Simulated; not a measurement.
**ScCd: elastic-constant calculation (part 2 of 2)**

Continued. System: ScCd (2 atoms in the cell). Method: DFT, PBEsol, plane waves, PAW, no spin polarisation; cutoff 420 eV, 12×12×12 k-mesh, Fermi–Dirac smearing of 0.1 eV. The structure derives from a Materials Project entry. Some settings of this run were made unusual or wrong on purpose.

Geometry of the input (Å; fractional positions):
```
2.7883  0.0000  0.0000
0.0000  2.7883  0.0000
0.0000  0.0000  2.7883
Sc 0.5000  0.5000  0.5000
Cd 0.0000  0.0000  0.0000
```

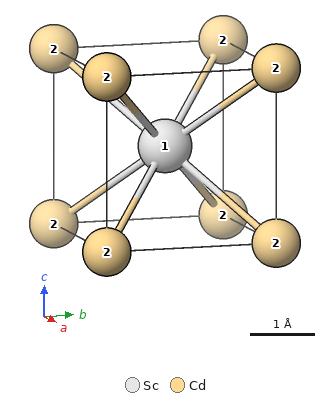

**Figure 1.** The structure as given in the input (ball-and-stick view of the cell of the calculation, seen slightly off an axis; atoms are numbered from 1 in the order of the input).

Log, continued:
```
SCF iter   1: F=—  HF=-10288.649800 eV  |F-HF|=—  |Δ(HF+E_count)|=         —  Δρ=3.53e-4  dr2=7.78e-6  ethr=5.17e-8  ⟨swp⟩=2.4  Hψ=30421  notcnv=0
preconditioner: auto → none  [metal: Δε(μ)=0.008 eV  Ē_g=17.739 eV  σ=0.100 eV  W_gap=0.02  n_scr=6 (ndim 8)  ℏωp=36.5 eV  f_vac=0.000  D(μ)=1.91/eV (n_scr^D=26)]
SCF iter   2: F=—  HF=-10288.649785 eV  |F-HF|=—  |Δ(HF+E_count)|=   1.51e-5  Δρ=1.75e-4  dr2=1.78e-6  ethr=2.51e-8  ⟨swp⟩=1.0  Hψ=6020  notcnv=0
SCF iter   3: F=—  HF=-10288.649782 eV  |F-HF|=—  |Δ(HF+E_count)|=   2.87e-6  Δρ=1.45e-5  dr2=4.03e-8  ethr=5.73e-9  ⟨swp⟩=1.1  Hψ=6651  notcnv=0
SCF iter   4: F=—  HF=-10288.649782 eV  |F-HF|=—  |Δ(HF+E_count)|=   6.69e-9  Δρ=9.59e-6  dr2=2.09e-8  ethr=1.30e-10  ⟨swp⟩=2.0  Hψ=10021  notcnv=0
SCF iter   5: F=—  HF=-10288.649782 eV  |F-HF|=—  |Δ(HF+E_count)|=   5.50e-9  Δρ=3.63e-6  dr2=3.12e-9  ethr=6.74e-11  ⟨swp⟩=2.3  Hψ=7902  notcnv=0
SCF iter   6: F=—  HF=-10288.649782 eV  |F-HF|=—  |Δ(HF+E_count)|=  9.17e-10  Δρ=8.76e-7  dr2=1.80e-10  ethr=1.01e-11  ⟨swp⟩=2.4  Hψ=8483  notcnv=0
SCF iter   7: F=—  HF=-10288.649782 eV  |F-HF|=—  |Δ(HF+E_count)|=  5.09e-11  Δρ=1.03e-7  dr2=2.46e-12  ethr=5.79e-13 (applied; sched 1.00e-12)  ⟨swp⟩=2.0  Hψ=8375  notcnv=0
SCF iter   8: F=-10288.649782 eV  HF=-10288.649782 eV  |F-HF|=0.00e0  |Δ(HF+E_count)|=    0.00e0  Δρ=1.26e-8  dr2=2.15e-14  ethr=1.00e-12  ⟨swp⟩=2.9  Hψ=23294  notcnv=0
SCF 6 converged in 8 iterations: F = -10288.649782 eV  dr2 = 2.15e-14
iter 1 solved again at ethr=3.26e-10 eV; its pass at ethr=3.10e-3 eV (dr2=1.01e-7 eV) is discarded
SCF iter   1: F=—  HF=-10288.649803 eV  |F-HF|=—  |Δ(HF+E_count)|=         —  Δρ=2.08e-5  dr2=1.02e-7  ethr=3.26e-10  ⟨swp⟩=2.2  Hψ=28959  notcnv=0
SCF iter   2: F=—  HF=-10288.649782 eV  |F-HF|=—  |Δ(HF+E_count)|=   2.10e-5  Δρ=6.87e-6  dr2=5.89e-9  ethr=3.26e-10  ⟨swp⟩=2.0  Hψ=9109  notcnv=0
SCF iter   3: F=—  HF=-10288.649782 eV  |F-HF|=—  |Δ(HF+E_count)|=   1.04e-9  Δρ=3.09e-6  dr2=1.39e-9  ethr=1.90e-11  ⟨swp⟩=2.2  Hψ=9476  notcnv=0
SCF iter   4: F=—  HF=-10288.649782 eV  |F-HF|=—  |Δ(HF+E_count)|=  2.26e-10  Δρ=1.31e-6  dr2=1.47e-10  ethr=4.49e-12  ⟨swp⟩=2.0  Hψ=8230  notcnv=0
SCF iter   5: F=—  HF=-10288.649782 eV  |F-HF|=—  |Δ(HF+E_count)|=  5.46e-12  Δρ=4.73e-7  dr2=1.88e-11  ethr=4.75e-13 (applied; sched 1.00e-12)  ⟨swp⟩=1.0  Hψ=6022  notcnv=0
SCF iter   6: F=—  HF=-10288.649782 eV  |F-HF|=—  |Δ(HF+E_count)|=    0.00e0  Δρ=9.46e-8  dr2=7.53e-13  ethr=6.08e-14 (applied; sched 1.00e-12)  ⟨swp⟩=1.9  Hψ=8865  notcnv=0
SCF iter   7: F=-10288.649782 eV  HF=-10288.649782 eV  |F-HF|=3.64e-12  |Δ(HF+E_count)|=  1.82e-12  Δρ=8.87e-9  dr2=5.80e-15  ethr=1.00e-12  ⟨swp⟩=4.0  Hψ=18522  notcnv=0
SCF 7 converged in 7 iterations: F = -10288.649782 eV  dr2 = 5.80e-15
SCF iter   1: F=—  HF=-10288.650413 eV  |F-HF|=—  |Δ(HF+E_count)|=         —  Δρ=1.44e-6  dr2=6.85e-11  ethr=1.00e-12  ⟨swp⟩=8.5  Hψ=37741  notcnv=0
preconditioner: auto → none  [metal: Δε(μ)=0.005 eV  Ē_g=17.737 eV  σ=0.100 eV  W_gap=0.01  n_scr=6 (ndim 8)  ℏωp=36.5 eV  f_vac=0.000  D(μ)=1.91/eV (n_scr^D=26)]
SCF iter   2: F=—  HF=-10288.650413 eV  |F-HF|=—  |Δ(HF+E_count)|=  5.46e-12  Δρ=6.65e-7  dr2=1.65e-11  ethr=2.21e-13 (applied; sched 1.00e-12)  ⟨swp⟩=2.9  Hψ=14012  notcnv=0
SCF iter   3: F=—  HF=-10288.650413 eV  |F-HF|=—  |Δ(HF+E_count)|=  1.27e-11  Δρ=2.22e-7  dr2=6.23e-12  ethr=5.33e-14 (applied; sched 1.00e-12)  ⟨swp⟩=2.0  Hψ=8244  notcnv=0
SCF iter   4: F=—  HF=-10288.650413 eV  |F-HF|=—  |Δ(HF+E_count)|=  5.46e-12  Δρ=4.60e-8  dr2=2.67e-13  ethr=2.01e-14 (applied; sched 1.00e-12)  ⟨swp⟩=2.0  Hψ=9928  notcnv=0
SCF iter   5: F=-10288.650413 eV  HF=-10288.650413 eV  |F-HF|=1.82e-12  |Δ(HF+E_count)|=    0.00e0  Δρ=1.60e-8  dr2=1.12e-14  ethr=1.00e-12  ⟨swp⟩=4.0  Hψ=17247  notcnv=0
SCF 8 converged in 5 iterations: F = -10288.650413 eV  dr2 = 1.12e-14
SCF iter   1: F=—  HF=-10288.650413 eV  |F-HF|=—  |Δ(HF+E_count)|=         —  Δρ=1.44e-6  dr2=6.87e-11  ethr=1.00e-12  ⟨swp⟩=8.8  Hψ=39138  notcnv=0
SCF iter   2: F=—  HF=-10288.650413 eV  |F-HF|=—  |Δ(HF+E_count)|=  3.64e-12  Δρ=6.64e-7  dr2=1.65e-11  ethr=2.22e-13 (applied; sched 1.00e-12)  ⟨swp⟩=3.0  Hψ=14183  notcnv=0
SCF iter   3: F=—  HF=-10288.650413 eV  |F-HF|=—  |Δ(HF+E_count)|=  7.28e-12  Δρ=2.22e-7  dr2=6.18e-12  ethr=5.33e-14 (applied; sched 1.00e-12)  ⟨swp⟩=2.0  Hψ=8228  notcnv=0
SCF iter   4: F=—  HF=-10288.650413 eV  |F-HF|=—  |Δ(HF+E_count)|=  1.82e-12  Δρ=4.63e-8  dr2=2.73e-13  ethr=1.99e-14 (applied; sched 1.00e-12)  ⟨swp⟩=2.0  Hψ=9941  notcnv=0
SCF iter   5: F=-10288.650413 eV  HF=-10288.650413 eV  |F-HF|=0.00e0  |Δ(HF+E_count)|=    0.00e0  Δρ=1.60e-8  dr2=1.12e-14  ethr=1.00e-12  ⟨swp⟩=4.0  Hψ=17259  notcnv=0
SCF 9 converged in 5 iterations: F = -10288.650413 eV  dr2 = 1.12e-14
SCF converged after 10 iterations
Free energy (F): -10288.650632 eV
Harris-Foulkes:  -10288.650632 eV  (|F-HF|=0.00e0)
Internal energy: -10288.588486 eV  (E = F + TS)
E sigma→0 (E₀):  -10288.619559 eV
Entropy (-TS):   -0.062145 eV (-31.073 meV/atom)
Fermi energy:    27.745996 eV
--- Per-component energies (eV) ---
  E_band       = -128.756862
  E_kinetic    = 805.595354
  E_local      = -2468.227410  (includes V_loc(G=0)·N_el)
  E_nonlocal   = 124.893341
  E_hartree    = 1216.827380
  E_xc         = -293.885924
  E_vxc        = -369.844457  (∫ρ·V_xc dr)
  E_paw        = -4946.198415  (= ΣΔE_a)
  E_vpaw       = -654.828469  (= ΣTr[D̂ρ^β])
  E_aug_tail   = 0.000022  (compensation charges beyond the density's cutoff)
  E_ewald      = -4728.063819
  E_core_change = 0.470985  (= ΣΔE_core)
  E_smearing   = -0.062145  (= −TS)
  E_closure    = -0.000000  (closes the sum)
  Σ components = -10288.650632   (vs F -10288.650632, Δ=0.00e0)
--- Forces (eV/Å), atoms counted from 1 ---
  atom   1  Sc     0.00000000    -0.00000000     0.00000000
  atom   2  Cd    -0.00000000     0.00000000    -0.00000000
  max |Σ_I F_I| component: 1.54e-29 eV/Å
--- Stress (GPa, compression-positive) ---
      203.818734       0.000000       0.000000
        0.000000     203.818734      -0.000000
        0.000000      -0.000000     203.818734
  P = ⅓ Tr σ = 203.8187 GPa (2038.187 kbar)
--- Band table (eV; the first three rows and the last of 84) ---
  k-point 0: bands = ["-76.9077", "-37.9897", "-37.9897", "-37.9897", "-20.3328", "1.1868", "1.1868", "1.1868", "14.9151", "14.9151", "17.1937", "17.1937", "17.1937", "17.2931", "27.9124", "27.9124", "33.0009", "33.0009", "33.0009", "37.1313"]
  k-point 1: bands = ["-76.9073", "-37.9963", "-37.9891", "-37.9891", "-20.3195", "1.0855", "1.1877", "1.1877", "14.9503", "15.0386", "17.1803", "17.1803", "17.2080", "17.4982", "27.8171", "27.9551", "32.4564", "32.4564", "32.9456", "36.6304"]
  k-point 2: bands = ["-76.9061", "-38.0142", "-37.9876", "-37.9876", "-20.2830", "0.8168", "1.1901", "1.1901", "15.0487", "15.3805", "17.1452", "17.1452", "17.2474", "18.0879", "27.5560", "27.9850", "31.4028", "31.4028", "32.7958", "35.5360"]
  k-point 83: bands = ["-76.8889", "-38.0627", "-38.0627", "-38.0627", "-19.8482", "0.1539", "0.1539", "0.1539", "16.6453", "16.6453", "16.6453", "18.3078", "18.3078", "23.9401", "23.9401", "23.9401", "33.4457", "34.3721", "34.3721", "38.2825"]
--- Elastic constants: 2 strain directions × 4 members + reference (group order 48) ---
  dense FFT box of the reference and of every strained cell: 20×20×20
  strains applied: 11, 23; error gains: componentwise 1.00 (the most a stress slope's error grows in a printed constant), spectral 1.73 (1 for all six strains in a standard setting)
  C = ∂σ_k/∂η_j (tension-positive GPa; Voigt order 11 22 33 23 13 12):
       628.226    748.747    748.747     -0.000     -0.000     -0.000
       748.747    628.226    748.747     -0.000     -0.000     -0.000
       748.747    748.747    628.226     -0.000     -0.000     -0.000
        -0.000     -0.000      0.000    244.105     -0.000      0.000
        -0.000     -0.000      0.000      0.000    244.105      0.000
        -0.000      0.000     -0.000      0.000      0.000    244.105
  reference stress σ⁰ (GPa):   -203.819   -203.819   -203.819      0.000     -0.000     -0.000
  C* (energy form; C + prestress term) asymmetry max|C*_kj − C*_jk| = 4.547e-13 GPa — a small one proves nothing (zero by symmetry where the batch's group is 432, −43m or m−3m); a large one is finite-difference/SCF noise where every solve meets its electron count
  moduli (Voigt/Reuss/Hill, GPa): K = 708.57/708.57/708.57   G = 122.36/-239.24/-58.44   E = -180.28   ν = 0.542
  mechanically stable: NO (min eigenvalue of sym C = -120.52 GPa)
  strain η (Voigt 11):  stress-route row diagonal C_11 = 628.23 GPa, energy-path curvature d²(F+E_count+ΔE)/dδ²/Ω₀ = 628.23 GPa
    cells at ±δ against ±2δ: C11 628.33 and 628.63 GPa, apart by 0.04 % of the column's largest entry
         δ    σ_11 (GPa)             F (eV)   n_scf  n_hpsi   n_pw
    -6.000e-3    -207.6319      -10288.4836154       9   77315    441   relax 0 steps, max|allowed force component| 7.10e-30 eV/Å
    -3.000e-3    -205.7142      -10288.5675034       5   59036    445   relax 0 steps, max|allowed force component| 2.96e-30 eV/Å
     3.000e-3    -201.9442      -10288.7329810       5   62333    449   relax 0 steps, max|allowed force component| 1.58e-30 eV/Å
     6.000e-3    -200.0883      -10288.8145824       7   62777    449   relax 0 steps, max|allowed force component| 7.10e-30 eV/Å
  strain η (Voigt 23):  stress-route row diagonal C_44 = 244.10 GPa, energy-path curvature d²(F+E_count+ΔE)/dδ²/Ω₀ = 346.03 GPa
    cells at ±δ against ±2δ: C44 244.05 and 243.88 GPa, apart by 0.07 % of the column's largest entry
         δ    σ_23 (GPa)             F (eV)   n_scf  n_hpsi   n_pw
    -6.000e-3      -1.4633      -10288.6497824       8  105345    447   relax 0 steps, max|allowed force component| 6.94e-29 eV/Å
    -3.000e-3      -0.7321      -10288.6504132       5   92903    447   relax 0 steps, max|allowed force component| 2.76e-30 eV/Å
     3.000e-3       0.7321      -10288.6504132       5   91344    447   relax 0 steps, max|allowed force component| 3.55e-30 eV/Å
     6.000e-3       1.4633      -10288.6497824       7   93355    447   relax 0 steps, max|allowed force component| 3.02e-29 eV/Å
```

Outcome:

```tsv
quantity	value
outcome	converged
space group (tolerance 0.01 Å)	Pm-3m (221)
electrons treated	31
free energy	−10288.6506 eV
Fermi energy	27.746 eV
pressure	203.82 GPa
largest force (length of the vector)	under 0.001 eV/Å
hardware	1 thread of Arm Neoverse V1, 24 GiB of memory available, shared host
wall time	51 s
peak memory	0.41 GiB
```

This input holds a deliberate fault: a lattice far too small (`crystal.lattice`). The atoms are squeezed together and the pressure is enormous. The program still converged; that alone doesn't make its numbers results for the intended system.
